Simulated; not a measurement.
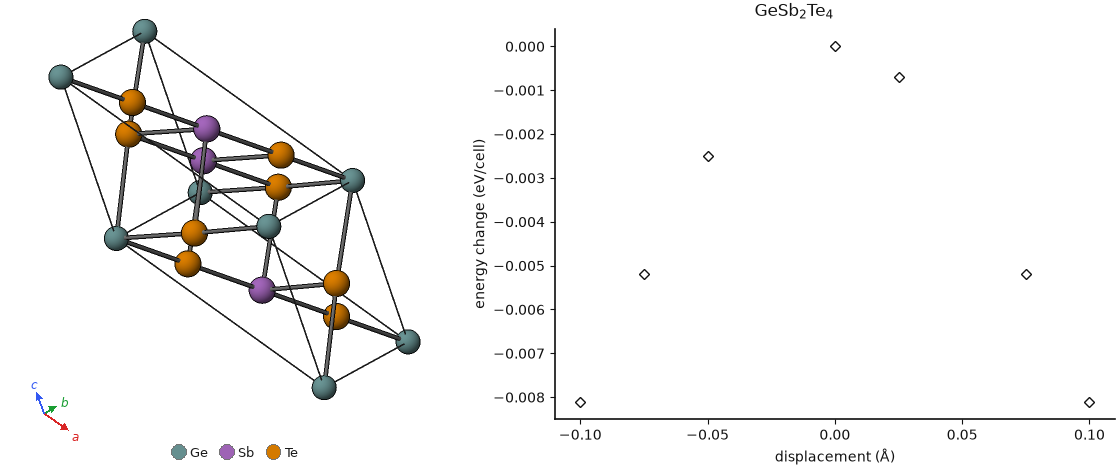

Plotted: energy change against displacement for GeSb₂Te₄, space group I-4m2 (No. 119). The cell is drawn beside the plot.

Structure:
```xyz
7
Lattice="-3.0070 3.0070 5.9436 3.0070 -3.0070 5.9436 3.0070 3.0070 -5.9436" Properties=species:S:1:pos:R:3 pbc="T T T"
Ge    0.0000    0.0000    0.0000
Sb    0.0000    0.0000    5.9436
Sb    3.0070    0.0000    2.9718
Te    0.0000    3.0070    0.0772
Te    0.0000    0.0000    2.9149
Te    0.0000    3.0070    5.8663
Te    0.0000    0.0000    8.9722
```

Method: all atoms of one element of a crystal moved along a line, all else fixed, by plane-wave density functional theory with PAW datasets, free energies less that of the undisturbed cell, pressure positive in compression; scalar-relativistic. Level: PBEsol, no spin polarisation.

```json
{"setting": "wave cutoff", "value": "420 eV"}
{"setting": "k mesh", "value": "10×10×10"}
{"setting": "occupations", "value": "Gaussian"}
{"setting": "smearing width", "value": "0.15 eV"}
{"setting": "k shift", "value": "(0, 0, 0) (mesh steps)"}
{"setting": "start", "value": "relaxed"}
{"setting": "moved element", "value": "Te"}
{"setting": "direction", "value": "(0, -0.9997, -0.02568) (Cartesian unit vector)"}
```

From this curve and the settings, what does the calculation give for the force along the direction (sum over moved atoms) and pressure at the same points?

The force along the direction (sum over moved atoms) goes from −0.1079 eV/Å at displacement −0.100 Å to 0.1087 eV/Å at 0.100 Å, not monotonically, with a low of −0.1165 eV/Å at −0.075 Å and a high of 0.1169 eV/Å at 0.075 Å, and changes sign near 0.000 Å. The pressure goes from 0.203 GPa at displacement −0.100 Å to 0.203 GPa at 0.100 Å, not monotonically, with a low of 0.031 GPa at 0.000 Å.

```
displacement (Å)  force along the direction (sum over moved atoms) (eV/Å)  pressure (GPa)
          -0.100                                                  -0.1079           0.203
          -0.075                                                  -0.1165           0.128
          -0.050                                                  -0.0947           0.074
           0.000                                                   0.0000           0.031
           0.025                                                   0.0525           0.041
           0.075                                                   0.1169           0.128
           0.100                                                   0.1087           0.203
```

Timing: 7 of the runs behind this (PBEsol single point; inputs of 7 atoms) took 41 to 78 s of wall time each (median 75 s), on 2 threads of Intel Xeon 6975P-C (Granite Rapids). Launch command: `dft run input.yaml --threads 2 --pin off --max-ram 5120MiB --backend cpu --events-out ev --progress --plain --runs-dir out`. The hosts were shared, so the times are rough. The program was a development build.
